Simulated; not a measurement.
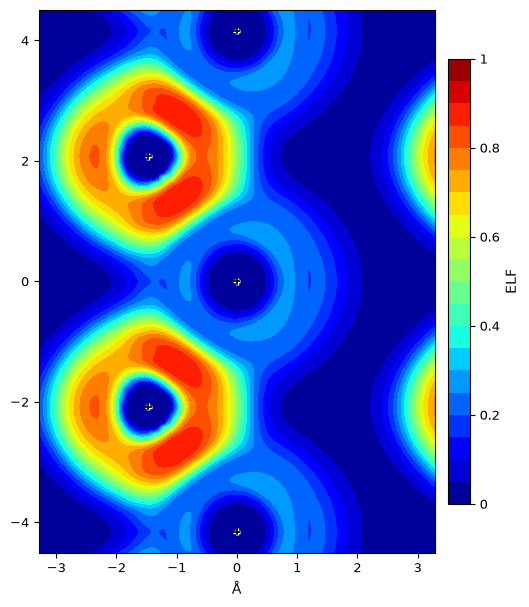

The electron localisation function on a plane through atoms (crosses mark nuclei in the plane).

These are results of DFT PBEsol, scalar-relativistic, plane waves, PAW, not measurements.

Candidates:
A. InP, a = 5.88 Å, b = 5.88 Å, c = 5.88 Å, α = 90.00°, β = 90.00°, γ = 90.00°. Space group F-43m.
B. InGaAs2, a = 4.14 Å, b = 4.14 Å, c = 5.90 Å, α = 90.00°, β = 90.00°, γ = 90.00°. Space group P-4m2; a cell that goes back to a database of computed crystals (as listed there, or changed since), not necessarily the ambient phase.
C. C, a = 2.52 Å, b = 2.52 Å, c = 31.10 Å, α = 90.00°, β = 90.00°, γ = 120.00°. Space group R-3m; computed pressure about −7 GPa in this cell.

Q: Which system is this?

A: Candidate A: InP on the (011) plane of the conventional cell, which holds In and P. In–P (2.55 Å): the ELF peaks at about 0.90 in the valence shell of P, 0.8 Å from its nucleus, and is about 0.55 at the midpoint.

Wall-clock times: PBEsol cell relaxation (2 runs, 2 to 4 atoms), 15 s to 3.7 min each on one thread; PBEsol single point (10 atoms), 3.8 min on 2 threads. They ran on various AMD EPYC and Arm Neoverse processors. Each time covers all that its run computed. The hosts were shared with other jobs. The program was a development build.
